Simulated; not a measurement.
## HfO2: a changed input and its effect

System: HfO2 (P2₁/c, 12 atoms in the cell).
Method of the first run: Kohn-Sham DFT of a periodic cell, RPBE with D4, built-in PAW, no spin polarisation.

The structure derives from an entry of the Crystallography Open Database. Text and figures count atoms from 1; the logs count them from 0 in places.

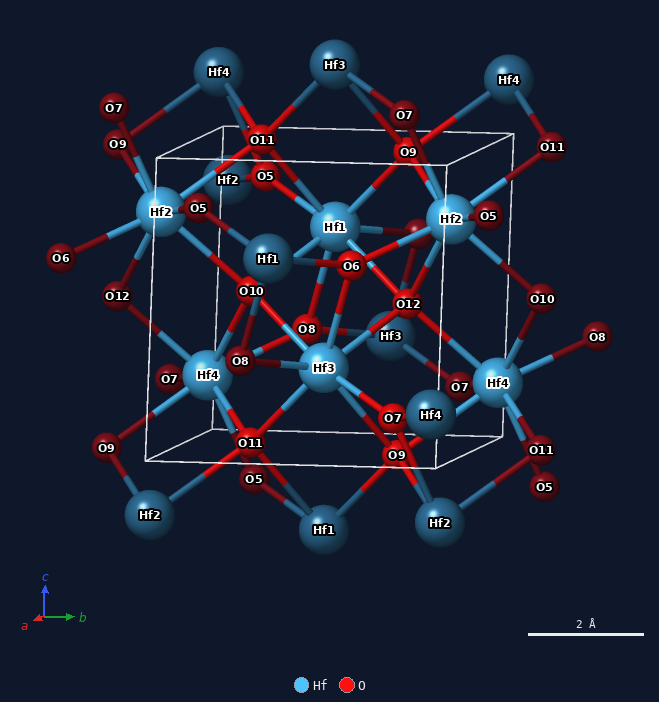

Fig. 1: The structure as given in the input (ball-and-stick view of the cell of the calculation, seen slightly off an axis; neighbours outside the cell are drawn fainter; atoms are numbered from 1 in the order of the input). Near neighbours in the crystal (not all of them lie inside the picture): Hf has 7 O at 2.03 to 2.25 Å; O has 3 Hf at 2.03 to 2.12 Å; O has 4 Hf at 2.14 to 2.25 Å.

### Input, the first run
```yaml
crystal:
  lattice:
    - [5.118, 0.0, 0.0]
    - [0.0, 5.1857, 0.0]
    - [-0.8586630598, 0.0, 5.2138671406]
  atoms:
    - { symbol: Hf, position: [0.2755, 0.4603, 0.708] }
    - { symbol: Hf, position: [0.7245, 0.9603, 0.792] }
    - { symbol: Hf, position: [0.7245, 0.5397, 0.292] }
    - { symbol: Hf, position: [0.2755, 0.0397, 0.208] }
    - { symbol: O, position: [0.0742, 0.1684, 0.8467] }
    - { symbol: O, position: [0.9258, 0.6684, 0.6533] }
    - { symbol: O, position: [0.9258, 0.8316, 0.1533] }
    - { symbol: O, position: [0.0742, 0.3316, 0.3467] }
    - { symbol: O, position: [0.4487, 0.7419, 0.9801] }
    - { symbol: O, position: [0.5513, 0.2419, 0.5199] }
    - { symbol: O, position: [0.5513, 0.2581, 0.0199] }
    - { symbol: O, position: [0.4487, 0.7581, 0.4801] }
hamiltonian:
  xc: rpbe
  pseudopotentials: { kind: paw }
  dispersion: d4
kpoints:
  mp_grid: { grid: [5, 5, 5] }
scf:
  occupations: { method: fermi_dirac, width: 0.05 }
output:
  forces: true
  stress: true
relax:
  f_tol: 0.01
  max_steps: 40
  cell: { stress_tol: 0.05 }
```

Command:
```bash
dft run input.yaml --threads 4 --pin off --max-ram 11264MiB --backend cpu --events-out ev --progress --plain --runs-dir out
```

Hardware: 4 threads of Intel Xeon @ 2.50GHz (Skylake/Cascade Lake), 189 GiB of memory available, shared host.

### Output, shortened to warnings, some set-up lines, iterations and results (the first run)
```
Basis set: ecut = 420 eV, 2699 PW (Γ), exchange–correlation on 72×72×72 points (8 copies of the dense FFT grid, shifted against one another)
Symmetry: 4 space group operations
k-points: 39 of 125
Initial density: superposition of atomic densities (neutral atoms: chi_scale 0, normalization atom), corrected by the library's trained network
[...]
SCF iter   1: F=—  HF=-67514.346693 eV  |F-HF|=—  |Δ(HF+E_count)|=         —  Δρ=4.74e-3  dr2=2.34e-2  ethr=1.77e-3  ⟨swp⟩=5.4  Hψ=11217  notcnv=0  defer=103
SCF iter   2: F=—  HF=-67514.346098 eV  |F-HF|=—  |Δ(HF+E_count)|=   5.96e-4  Δρ=2.44e-3  dr2=4.18e-3  ethr=1.54e-5  ⟨swp⟩=2.0  Hψ=6467  notcnv=0  defer=127
SCF iter   3: F=—  HF=-67514.347355 eV  |F-HF|=—  |Δ(HF+E_count)|=   1.26e-3  Δρ=1.00e-3  dr2=1.29e-3  ethr=2.75e-6  ⟨swp⟩=2.1  Hψ=3773  notcnv=0  defer=127
SCF iter   4: F=—  HF=-67514.347697 eV  |F-HF|=—  |Δ(HF+E_count)|=   3.42e-4  Δρ=2.39e-4  dr2=9.34e-5  ethr=8.48e-7  ⟨swp⟩=2.0  Hψ=5450  notcnv=0  defer=127
SCF iter   5: F=—  HF=-67514.347772 eV  |F-HF|=—  |Δ(HF+E_count)|=   7.47e-5  Δρ=1.82e-4  dr2=3.72e-5  ethr=6.14e-8  ⟨swp⟩=2.0  Hψ=6154  notcnv=0  defer=127
[... 66 lines ...]
SCF iter   4: F=—  HF=-67514.402102 eV  |F-HF|=—  |Δ(HF+E_count)|=   1.87e-7  Δρ=8.27e-7  dr2=7.22e-10  ethr=3.32e-12  ⟨swp⟩=2.0  Hψ=5928  notcnv=0
SCF iter   5: F=—  HF=-67514.402102 eV  |F-HF|=—  |Δ(HF+E_count)|=   1.31e-9  Δρ=4.43e-7  dr2=2.39e-10  ethr=1.00e-12  ⟨swp⟩=2.0  Hψ=4489  notcnv=0
SCF iter   6: F=-67514.402102 eV  HF=-67514.402102 eV  |F-HF|=5.82e-11  |Δ(HF+E_count)|=  6.69e-10  Δρ=1.67e-7  dr2=3.54e-11  ethr=1.00e-12  ⟨swp⟩=4.0  Hψ=12531  notcnv=0
SCF 9 converged in 6 iterations: F = -67514.402102 eV  dr2 = 3.54e-11
relax step   9: F+E_penalty+E_count = -67514.40210190 eV  Δ(F+E_penalty+E_count) = -3.769e-4 eV  max|allowed force component| = 1.428e-3 eV/Å  Δτ_max = 0.0000 Å  P = +0.002 …
basis re-selected at this cell: Δ(F+E_penalty+E_count) = -3.769e-4 eV, ΔP = +0.002 GPa vs the last step (what re-selecting the basis moved, of the pressure what is left beyond the Pulay correction that the steps carried, after the strain that the cell walked since its last selection, with what the …
SCF converged after 6 iterations
Free energy (F): -67514.402102 eV
Harris-Foulkes:  -67514.402102 eV  (|F-HF|=5.82e-11)
Internal energy: -67514.402102 eV  (E = F + TS)
E sigma→0 (E₀):  -67514.402102 eV
Fermi energy:    16.177447 eV
--- Per-component energies (eV) ---
  E_band       = -6.672867
  E_kinetic    = 3092.076493
  E_local      = -24689.148383  (includes V_loc(G=0)·N_el)
  E_nonlocal   = -4601.558710
  E_hartree    = 11294.545423
  E_xc         = -1796.430807
  E_vxc        = -1820.852180  (∫ρ·V_xc dr)
  E_paw        = -29032.667591  (= ΣΔE_a)
  E_vpaw       = 5423.699060  (= ΣTr[D̂ρ^β])
  E_aug_tail   = 0.019720  (compensation charges beyond the density's cutoff)
  E_ewald      = -21775.776628
  E_disp       = -4.550501  (pairwise vdW)
  E_core_change = -0.911118  (= ΣΔE_core)
  E_smearing   = -0.000000  (= −TS)
  E_closure    = -0.000000  (closes the sum)
  Σ components = -67514.402102   (vs F -67514.402102, Δ=0.00e0)
--- Forces (eV/Å), atoms counted from 1 ---
  atom   1  Hf     0.00098151    -0.00142785     0.00047659
  atom   2  Hf    -0.00098151    -0.00142785    -0.00047659
  atom   3  Hf    -0.00098151     0.00142785    -0.00047659
  atom   4  Hf     0.00098151     0.00142785     0.00047659
  atom   5  O     -0.00024891     0.00015807    -0.00007760
  atom   6  O      0.00024891     0.00015807     0.00007760
  atom   7  O      0.00024891    -0.00015807     0.00007760
  atom   8  O     -0.00024891    -0.00015807    -0.00007760
  atom   9  O      0.00122260    -0.00011933     0.00052590
  atom  10  O     -0.00122260    -0.00011933    -0.00052590
  atom  11  O     -0.00122260     0.00011933    -0.00052590
  atom  12  O      0.00122260     0.00011933     0.00052590
  max |Σ_I F_I| component: 0.00e0 eV/Å
--- Stress (GPa, compression-positive) ---
       -0.000617       0.000000      -0.000106
        0.000000       0.000521       0.000000
       -0.000106       0.000000       0.005206
  P = ⅓ Tr σ = 0.0017 GPa (0.017 kbar)
--- Relaxed structure (7 steps of the walk, 7 accepted, 2 SCFs on fresh bases) ---
[...]
```

The input of the second run differs as follows (lines with − go, lines with + come):
```diff
-  dispersion: d4
+  write_density: true
+  write_potential: true
+  elf: true
+  volumetric_format: npy
```

How does the second run compare with the first run?

The total energies belong to different models, so their difference says nothing on which is more stable or more accurate. The volume per atom goes from 11.66 to 12.10 Å³. The SCF takes 67 iterations over all geometry steps against 58. On the same kind of shared host the second run took about 2.8 times as long.

### Output, shortened to warnings, some set-up lines, iterations and results (the second run)
```
Basis set: ecut = 420 eV, 2699 PW (Γ), exchange–correlation on 72×72×72 points (8 copies of the dense FFT grid, shifted against one another)
Symmetry: 4 space group operations
k-points: 39 of 125
Initial density: superposition of atomic densities (neutral atoms: chi_scale 0, normalization atom), corrected by the library's trained network
[...]
SCF iter   1: F=—  HF=-67509.725232 eV  |F-HF|=—  |Δ(HF+E_count)|=         —  Δρ=4.74e-3  dr2=2.34e-2  ethr=1.77e-3  ⟨swp⟩=5.4  Hψ=11217  notcnv=0  defer=103
SCF iter   2: F=—  HF=-67509.724636 eV  |F-HF|=—  |Δ(HF+E_count)|=   5.96e-4  Δρ=2.44e-3  dr2=4.18e-3  ethr=1.54e-5  ⟨swp⟩=2.0  Hψ=6467  notcnv=0  defer=127
SCF iter   3: F=—  HF=-67509.725894 eV  |F-HF|=—  |Δ(HF+E_count)|=   1.26e-3  Δρ=1.00e-3  dr2=1.29e-3  ethr=2.75e-6  ⟨swp⟩=2.1  Hψ=3773  notcnv=0  defer=127
SCF iter   4: F=—  HF=-67509.726236 eV  |F-HF|=—  |Δ(HF+E_count)|=   3.42e-4  Δρ=2.39e-4  dr2=9.34e-5  ethr=8.48e-7  ⟨swp⟩=2.0  Hψ=5450  notcnv=0  defer=127
SCF iter   5: F=—  HF=-67509.726311 eV  |F-HF|=—  |Δ(HF+E_count)|=   7.47e-5  Δρ=1.82e-4  dr2=3.72e-5  ethr=6.14e-8  ⟨swp⟩=2.0  Hψ=6154  notcnv=0  defer=127
[... 77 lines ...]
SCF iter   5: F=—  HF=-67509.964544 eV  |F-HF|=—  |Δ(HF+E_count)|=   9.20e-8  Δρ=1.39e-6  dr2=4.11e-9  ethr=1.03e-11  ⟨swp⟩=2.0  Hψ=6196  notcnv=0
SCF iter   6: F=—  HF=-67509.964544 eV  |F-HF|=—  |Δ(HF+E_count)|=   6.45e-9  Δρ=3.29e-7  dr2=1.39e-10  ethr=2.70e-12  ⟨swp⟩=2.0  Hψ=6303  notcnv=0
SCF iter   7: F=-67509.964544 eV  HF=-67509.964544 eV  |F-HF|=2.91e-11  |Δ(HF+E_count)|=  6.26e-10  Δρ=1.34e-7  dr2=1.98e-11  ethr=1.00e-12  ⟨swp⟩=6.2  Hψ=18702  notcnv=0
SCF 10 converged in 7 iterations: F = -67509.964544 eV  dr2 = 1.98e-11
relax step  10: F+E_penalty+E_count = -67509.96454410 eV  Δ(F+E_penalty+E_count) = -1.288e-3 eV  max|allowed force component| = 4.020e-3 eV/Å  Δτ_max = 0.0000 Å  P = +0.021 …
basis re-selected at this cell: Δ(F+E_penalty+E_count) = -1.288e-3 eV, ΔP = +0.007 GPa vs the last step (what re-selecting the basis moved, of the pressure what is left beyond the Pulay correction that the steps carried, after the strain that the cell walked since its last selection, with what the …
SCF converged after 7 iterations
Free energy (F): -67509.964544 eV
Harris-Foulkes:  -67509.964544 eV  (|F-HF|=2.91e-11)
Internal energy: -67509.964544 eV  (E = F + TS)
E sigma→0 (E₀):  -67509.964544 eV
Fermi energy:    15.497820 eV
--- Per-component energies (eV) ---
  E_band       = -117.564128
  E_kinetic    = 3081.329643
  E_local      = -25149.513527  (includes V_loc(G=0)·N_el)
  E_nonlocal   = -4603.099766
  E_hartree    = 11471.060281
  E_xc         = -1793.542101
  E_vxc        = -1816.841900  (∫ρ·V_xc dr)
  E_paw        = -29030.078974  (= ΣΔE_a)
  E_vpaw       = 5428.421398  (= ΣTr[D̂ρ^β])
  E_aug_tail   = 0.019604  (compensation charges beyond the density's cutoff)
  E_ewald      = -21485.228585
  E_core_change = -0.911118  (= ΣΔE_core)
  E_smearing   = -0.000000  (= −TS)
  E_closure    = 0.000000  (closes the sum)
  Σ components = -67509.964544   (vs F -67509.964544, Δ=0.00e0)
--- Forces (eV/Å), atoms counted from 1 ---
  atom   1  Hf    -0.00402004    -0.00360815    -0.00307486
  atom   2  Hf     0.00402004    -0.00360815     0.00307486
  atom   3  Hf     0.00402004     0.00360815     0.00307486
  atom   4  Hf    -0.00402004     0.00360815    -0.00307486
  atom   5  O      0.00262963     0.00010808    -0.00024625
  atom   6  O     -0.00262963     0.00010808     0.00024625
  atom   7  O     -0.00262963    -0.00010808     0.00024625
  atom   8  O      0.00262963    -0.00010808    -0.00024625
  atom   9  O      0.00204913    -0.00012725    -0.00130338
  atom  10  O     -0.00204913    -0.00012725     0.00130338
  atom  11  O     -0.00204913     0.00012725     0.00130338
  atom  12  O      0.00204913     0.00012725    -0.00130338
  max |Σ_I F_I| component: 4.34e-19 eV/Å
--- Stress (GPa, compression-positive) ---
        0.020893       0.000000      -0.011262
        0.000000       0.003127       0.000000
       -0.011262       0.000000       0.039396
  P = ⅓ Tr σ = 0.0211 GPa (0.211 kbar)
--- Relaxed structure (8 steps of the walk, 8 accepted, 2 SCFs on fresh bases) ---
[...]
```

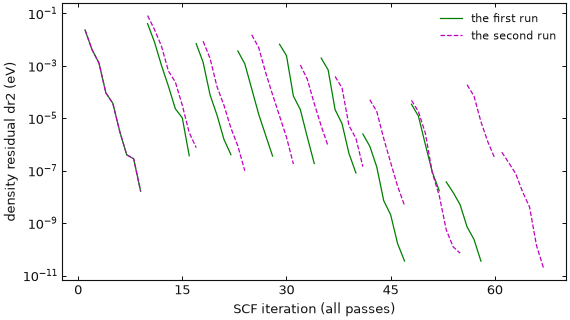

Fig. 2: Convergence of the two runs: density residual dr2 against the SCF iteration. A break in a curve parts two SCF passes. The first run takes 58 iterations in all, and the second run takes 67.

### The two runs side by side

| quantity | the first run | the second run |
| --- | --- | --- |
| outcome | converged | converged |
| free energy per atom (eV) | −5626.2002 | −5625.8304 |
| pressure (GPa) | 0.00 | 0.02 |
| volume per atom (Å³) | 11.66 | 12.10 |
| largest force (eV/Å) | 0.002 | 0.006 |
| SCF iterations | 58 | 67 |
| irreducible k-points | 39 | 39 |
| gap on the mesh (eV) | – | 4.17 |
| wall time (shared host) | 1.7 min | 4.6 min |

For both runs: Points of doubt noted for this run: forces on files of another functional. Spin–orbit coupling is left out, which matters for Hf.
